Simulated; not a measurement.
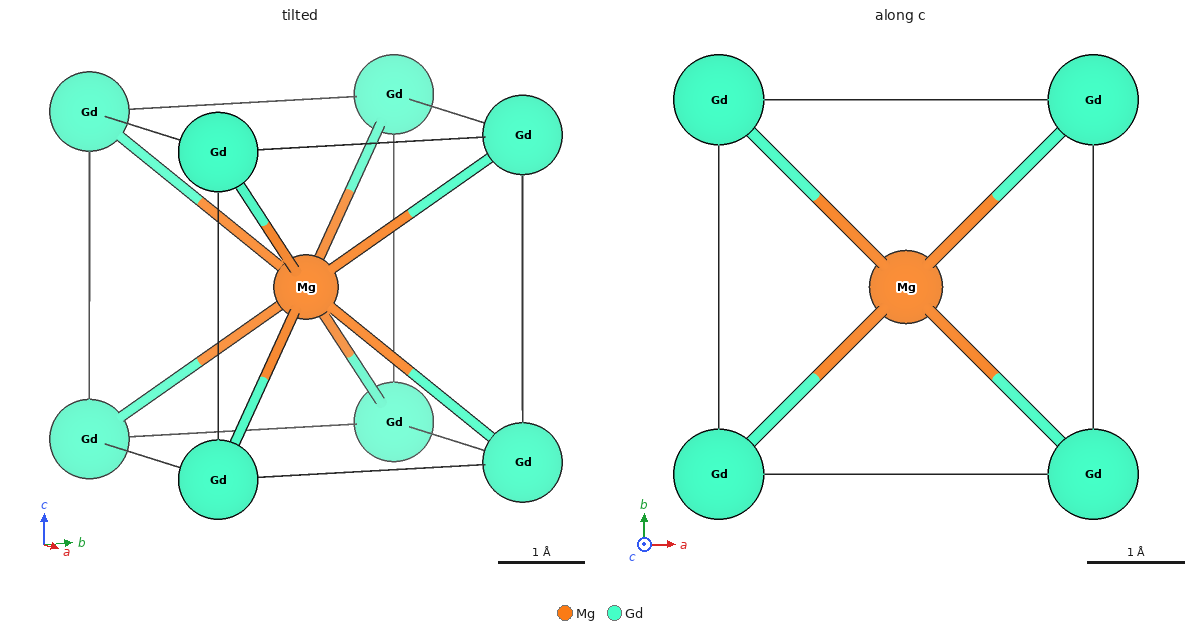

Crystal structure, ball-and-stick style, seen slightly off an axis and along the c axis. The lines enclose the conventional unit cell; boundary atoms appear with their images. Cell: a = 3.87 Å, b = 3.87 Å, c = 3.87 Å, α = 90.00°, β = 90.00°, γ = 90.00°.

Note that this is a structure as deposited in the Crystallography Open Database, scaled to 104.0 % of the listed volume, and that it hasn't been relaxed. A calculation with the program used it as input.

Caption:

Answer. The formula is GdMg. Its lattice is primitive cubic, its space group Pm-3m (No. 221). Structure type: caesium chloride (CsCl, B2) type. The cell holds 2 atoms (1 Gd, 1 Mg), Z = 1. The Mg atoms are each bonded to eight Gd in a cubic arrangement at about 3.4 Å. The coordination shell of Gd holds eight Mg in a cubic arrangement at about 3.4 Å. The bonds build a three-dimensional framework.

Computational set-up: unnamed code, DFT, PAW plane waves, PBE, a kinetic-energy cutoff of 420 eV, k-points about 0.27 Å⁻¹ apart, Fermi-Dirac smearing of 0.1 eV, collinear spins.

Which atoms carry magnetic moments in this run, and how do they order?

Answer. The state reached is ferromagnetic. Sizes: Gd 7.2 μB; net moment 15.1 μB in the run's cell of 4 atoms.

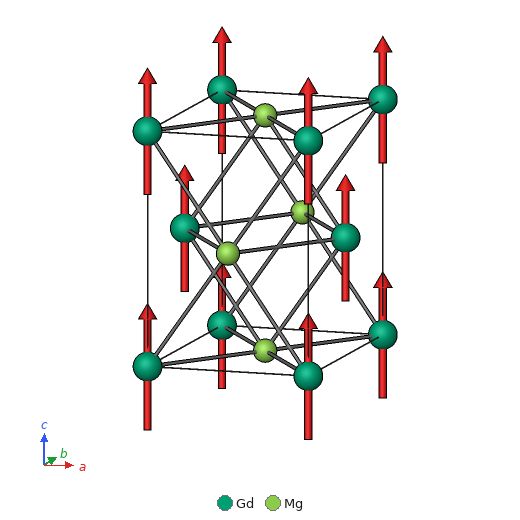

Site moments above 0.25 μB as arrows, small induced ones on non-metal atoms left out (red along the largest or up, blue against, purple across). The run's cell of 4 atoms is drawn in a reduced setting, so axes and origin can differ from the first picture.

Does it come out as a metal, or with a gap?

Answer. No gap: in this calculation bands cross the Fermi level.

What net charge does each kind of atom have (Bader)?

Answer. Gd +0.52 e; Mg -0.52 e.

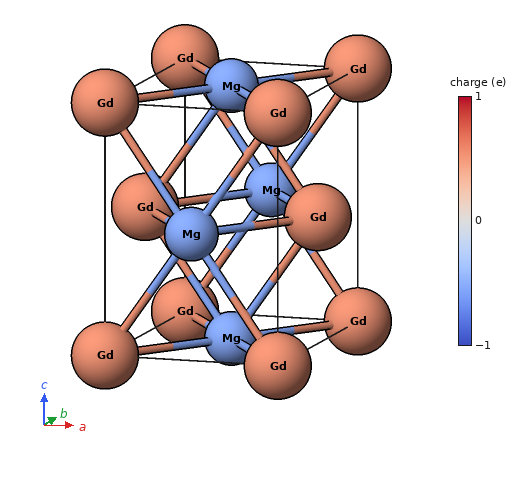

The atoms coloured by those charges. The run's cell of 4 atoms is drawn in a reduced setting, so axes and origin can differ from the first picture.

Does this geometry sit at a stationary point of the energy?

Answer. No. All forces vanish to within 0.01 eV/Å. The pressure is -0.9 GPa, so the cell would contract.

Run time: the run behind this (4 atoms in its input) took 46 s of wall time on one thread (processor not recorded). The command was `dft run input.yaml --threads 1 --pin off --max-ram 2560MiB --backend cpu --events-out ev --progress --plain --runs-dir out`. The program was a development build.
